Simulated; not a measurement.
**Rb2Te: a trial structure relaxed**

Where does Rb2Te go from the start given, structure listed in a database for this formula (Fm-3m, No. 225)?

Computed with an electronic-structure code (DFT PBE, scalar-relativistic, plane waves, PAW, unless a step's input says otherwise).

## Step 1: The starting structure

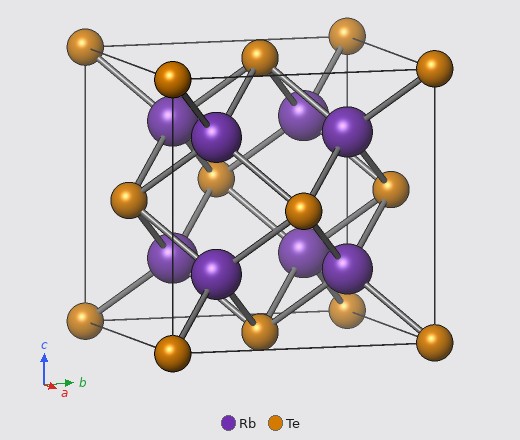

Start, viewed slightly off an axis; rubidium purple, tellurium orange. Atoms on the faces are drawn again on the opposite ones. The cell drawn here is the conventional one.

Coordinates:

```cif
data_structure
_symmetry_space_group_name_H-M 'P 1'
_symmetry_Int_Tables_number 1
_cell_length_a 6.0544
_cell_length_b 6.0544
_cell_length_c 6.0544
_cell_angle_alpha 60.000
_cell_angle_beta 60.000
_cell_angle_gamma 60.000
_cell_volume 156.93
loop_
_atom_site_label
_atom_site_type_symbol
_atom_site_fract_x
_atom_site_fract_y
_atom_site_fract_z
_atom_site_occupancy
Rb1 Rb 0.25000 0.25000 0.25000 1
Rb2 Rb 0.75000 0.75000 0.75000 1
Te1 Te 0.00000 0.00000 0.00000 1
```

## Step 2: A first look at the start

input.yaml

```yaml
crystal:
  lattice:
    - [0.0, 4.281104429, 4.281104429]
    - [4.281104429, 0.0, 4.281104429]
    - [4.281104429, 4.281104429, 0.0]
  atoms:
    - { symbol: Rb, position: [0.25, 0.25, 0.25] }
    - { symbol: Rb, position: [0.75, 0.75, 0.75] }
    - { symbol: Te, position: [0.0, 0.0, 0.0] }
basis:
  ecutwfc: 420
kpoints:
  mp_grid: { grid: [4, 4, 4] }
hamiltonian:
  xc: pbe
scf:
  occupations: { method: gaussian, width: 0.1 }
  lower_state_search: "off"
output:
  forces: true
  stress: true
  eigenvalues: true
```

Run with:

```bash
> dft run input.yaml --threads 1 --pin off --max-ram 2560MiB --backend cpu --events-out ev --progress --plain --runs-dir out
```

Standard output:

```text
Warning: RAYON_NUM_THREADS=1 ignored (pool sized by the plan → 1); use --threads N
Engine: dft, x86_64-unknown-linux-gnu
Pseudopotentials: kind: paw
Pseudopotential: Rb, paw, valence charge 9, recommended cutoff 420 eV (normal), Rb.paw
Pseudopotential: Te, paw, valence charge 16, recommended cutoff 420 eV (normal), Te.paw
Functional definition: PBE
  parameter kappa = 0.804
  parameter beta = 0.06672455060314922
  exchange = pbe_x(kappa = kappa, mu = beta*pi^2/3)
  correlation = pbe_c(beta = beta)
Crystal: 3 atoms, lattice volume = 156.927 Å³
Basis set: ecut = 420 eV, 3119 PW (Γ), exchange–correlation on 90×90×90 points (8 copies of the dense FFT grid, shifted against one another)
Bands: 21, of which v1, the nominal top of the filled ones, is band 17 counted from 1 (16 counted from 0)
Symmetry: 48 space group operations
Space group: Fm-3m (ITA 225), of the structure as read, at distance tolerance 5.4e-5 Å
k-points: 8 of 64
Non-local potential: Rb, projectors of the file, l = 0: 3, l = 1: 2, l = 2: 2
Non-local potential: Te, projectors of the file, l = 0: 2, l = 1: 2, l = 2: 2, l = 3: 2
PAW form: soft (Blöchl's): semilocal exchange-correlation on the pseudo side does not see the compensation charge
PAW one-centre angular grid: Rb, 110 points (default); XC on 64 Gauss nodes
PAW one-centre angular grid: Te, 590 points (default); XC on 64 Gauss nodes
Initial density: superposition of atomic densities (neutral atoms: chi_scale 0, normalization atom), corrected by the library's trained network
Initial wavefunctions: pseudopotential atomic-orbital guess
Functional: x = pbe(κ = 0.804, μ = 0.2195149727645171), c = pbe(β = 0.06672455060314922)
SCF iter   1: F=—  HF=-13517.686450 eV  |F-HF|=—  |Δ(HF+E_count)|=         —  Δρ=2.34e-4  dr2=1.01e-4  ethr=1.77e-3  ⟨swp⟩=8.4  Hψ=866  notcnv=0
preconditioner: auto → Resta (q_TF=auto, 2.114 Å⁻¹)  ε∞=2.3  [insulator: Δε(μ)=1.905 eV  Ē_g=11.625 eV  σ=0.100 eV  W_gap=1.00  n_scr=26 (ndim 8)  ℏωp=13.3 eV  f_vac=0.189  D(μ)=0.00/eV (n_scr^D=0)  ε∞_Penn≈2.3]
SCF iter   2: F=—  HF=-13517.687079 eV  |F-HF|=—  |Δ(HF+E_count)|=   6.29e-4  Δρ=1.41e-4  dr2=2.59e-5  ethr=2.97e-7  ⟨swp⟩=3.5  Hψ=495  notcnv=0
SCF iter   3: F=—  HF=-13517.687308 eV  |F-HF|=—  |Δ(HF+E_count)|=   2.29e-4  Δρ=4.55e-5  dr2=5.75e-6  ethr=7.61e-8  ⟨swp⟩=2.0  Hψ=248  notcnv=0
SCF iter   4: F=—  HF=-13517.687342 eV  |F-HF|=—  |Δ(HF+E_count)|=   3.33e-5  Δρ=1.34e-5  dr2=1.92e-7  ethr=1.69e-8  ⟨swp⟩=2.0  Hψ=248  notcnv=0
iter 5 did not close the SCF: its close was put off for the readings that it lacked (scf_convergence_deferred on its scf_iter line)
SCF iter   5: F=-13517.687343 eV  HF=-13517.687343 eV  |F-HF|=1.80e-7  |Δ(HF+E_count)|=   9.54e-7  Δρ=6.03e-6  dr2=2.84e-8  ethr=5.64e-10  ⟨swp⟩=2.1  Hψ=243  notcnv=0
SCF iter   6: F=-13517.687343 eV  HF=-13517.687343 eV  |F-HF|=5.43e-9  |Δ(HF+E_count)|=   2.09e-7  Δρ=5.77e-7  dr2=7.63e-10  ethr=8.37e-11  ⟨swp⟩=5.0  Hψ=882  notcnv=0
SCF 1 converged in 6 iterations: F = -13517.687343 eV  dr2 = 7.63e-10
SCF converged after 6 iterations
Free energy (F): -13517.687343 eV
Harris-Foulkes:  -13517.687343 eV  (|F-HF|=5.43e-9)
Internal energy: -13517.687343 eV  (E = F + TS)
E sigma→0 (E₀):  -13517.687343 eV
Fermi energy:    3.753758 eV
--- Per-component energies (eV) ---
  E_band       = -498.678323
  E_kinetic    = 566.205902
  E_local      = -3106.320705  (includes V_loc(G=0)·N_el)
  E_nonlocal   = 36.605358
  E_hartree    = 1419.496000
  E_xc         = -386.227100
  E_vxc        = -378.975839  (∫ρ·V_xc dr)
  E_paw        = -9899.052218  (= ΣΔE_a)
  E_vpaw       = -455.183532  (= ΣTr[D̂ρ^β])
  E_aug_tail   = -0.000210  (compensation charges beyond the density's cutoff)
  E_ewald      = -2148.394370
  E_smearing   = -0.000000  (= −TS)
  E_closure    = 0.000000  (closes the sum)
  Σ components = -13517.687343   (vs F -13517.687343, Δ=0.00e0)
--- Forces (eV/Å), atoms counted from 1 ---
  atom   1  Rb     0.00000000     0.00000000     0.00000000
  atom   2  Rb     0.00000000     0.00000000     0.00000000
  atom   3  Te    -0.00000000     0.00000000     0.00000000
  max |Σ_I F_I| component: 5.55e-17 eV/Å
--- Stress (GPa, compression-positive) ---
        0.164843       0.000000       0.000000
        0.000000       0.164843       0.000000
        0.000000       0.000000       0.164843
  P = ⅓ Tr σ = 0.1648 GPa (1.648 kbar)
--- Band table (eV; the first three rows and the last of 8) ---
  k-point 0: bands = ["-31.4589", "-31.4589", "-31.4589", "-31.4555", "-31.4555", "-23.6758", "-23.6398", "-7.8634", "-7.8634", "-7.8634", "-7.6899", "-7.6899", "-7.6899", "-5.7345", "2.5965", "2.5965", "2.5965", "4.7031", "7.1820", "7.1820", "9.1627"]
  k-point 1: bands = ["-31.4589", "-31.4589", "-31.4589", "-31.4555", "-31.4555", "-23.6703", "-23.6449", "-7.8599", "-7.8410", "-7.8410", "-7.7588", "-7.7181", "-7.7181", "-5.6386", "2.3334", "2.6565", "2.6565", "5.6337", "7.2832", "7.2832", "8.1184"]
  k-point 2: bands = ["-31.4589", "-31.4589", "-31.4589", "-31.4555", "-31.4555", "-23.6574", "-23.6574", "-7.8823", "-7.7946", "-7.7875", "-7.7875", "-7.7773", "-7.7773", "-5.5515", "2.2154", "2.7178", "2.7178", "6.5683", "6.9318", "7.4881", "7.4881"]
  k-point 7: bands = ["-31.4589", "-31.4589", "-31.4589", "-31.4555", "-31.4555", "-23.6573", "-23.6573", "-8.0231", "-7.9267", "-7.7880", "-7.7880", "-7.6513", "-7.6495", "-5.5090", "2.4012", "2.4012", "2.7853", "5.9862", "7.3533", "7.3533", "8.2027"]
```

Wall time 3.1 s (1 thread of Intel Xeon Platinum 8259CL at 2.50GHz (Skylake/Cascade Lake), shared host); peak memory 0.44 GiB.

Read-out: pressure 0.2 GPa, largest force 0.00 eV/Å, gap on this mesh 1.91 eV. By this gap the next run takes a mesh of 6×6×6 and a smearing of 0.02 eV.

(Continued in part 2 of 2.)
